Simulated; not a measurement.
Start from this file.

```xyz
12
Lattice="3.6791 0.0000 0.0000 -1.8395 3.1862 0.0000 0.0000 0.0000 19.6856" Properties=species:S:1:pos:R:3 pbc="T T T"
In    0.0000    2.1241    3.2669
Ga    1.8395    1.0621    6.5606
P     1.8395    1.0621    4.2121
P     0.0000    2.1241    0.7246
In    0.0000    0.0000    9.8288
Ga    0.0000    2.1241   13.1225
P     0.0000    2.1241   10.7740
P     0.0000    0.0000    7.2864
In    1.8395    1.0621   16.3906
Ga    0.0000    0.0000   19.6843
P     0.0000    0.0000   17.3359
P     1.8395    1.0621   13.8483
```

Question: What crystal do these data define?

Answer: The structure is one of InGaP2. Its lattice is rhombohedral (trigonal R), its space group R3m (No. 160). Cell content: 3 In, 3 Ga, 6 P, that is 3 formula units. The polyhedra are GaP4 tetrahedra and InP4 tetrahedra; they share corners. Each In atom has four P in a distorted tetrahedral arrangement at 2.32 to 2.54 Å around it. Around each Ga lie four P in a tetrahedral arrangement at 2.24 to 2.35 Å. P takes two kinds of site: 3a with three In and one Ga in a distorted tetrahedral arrangement (2.32 Å to In, 2.35 Å to Ga); 3a with three Ga and one In in a distorted tetrahedral arrangement (2.24 Å to Ga, 2.54 Å to In). The bonds build a three-dimensional framework.

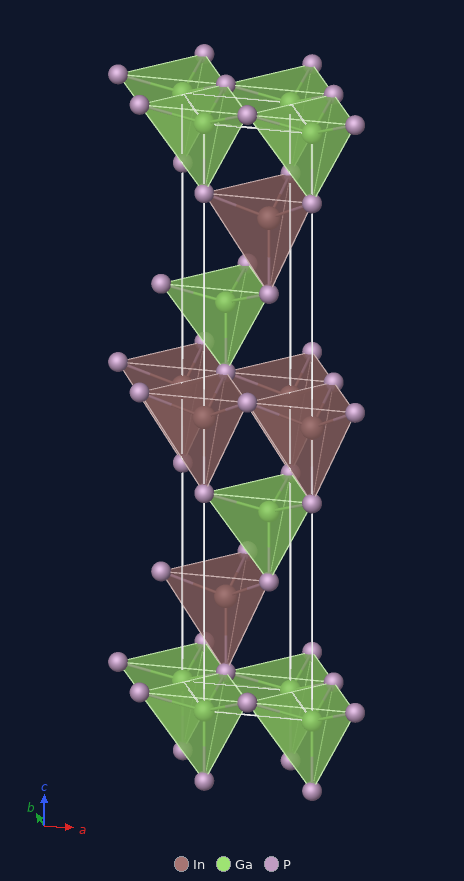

View slightly off an axis, drawn as a polyhedral model. The edges of the conventional unit cell are marked. A few atoms beyond the faces are included.

Starting structure: a structure listed in the Materials Project. The cell was then strained or its atoms displaced on purpose. An electronic-structure calculation with the program was run on it.

At this level of theory the cell isn't at rest (compressed, at 19 GPa and force components up to 1.7 eV/Å), so its distances can differ from those at equilibrium, the more so the softer the solid.

The PBEsol single point behind this (4 atoms in its input) took 44 s on 2 threads of Intel Xeon at 2.5 GHz (Skylake/Cascade Lake), with a peak memory of 0.57 GiB. Command: `dft run input.yaml --threads 2 --pin off --max-ram 5120MiB --backend cpu --events-out ev --progress --plain --runs-dir out`. The host was shared, and the program was a development build.
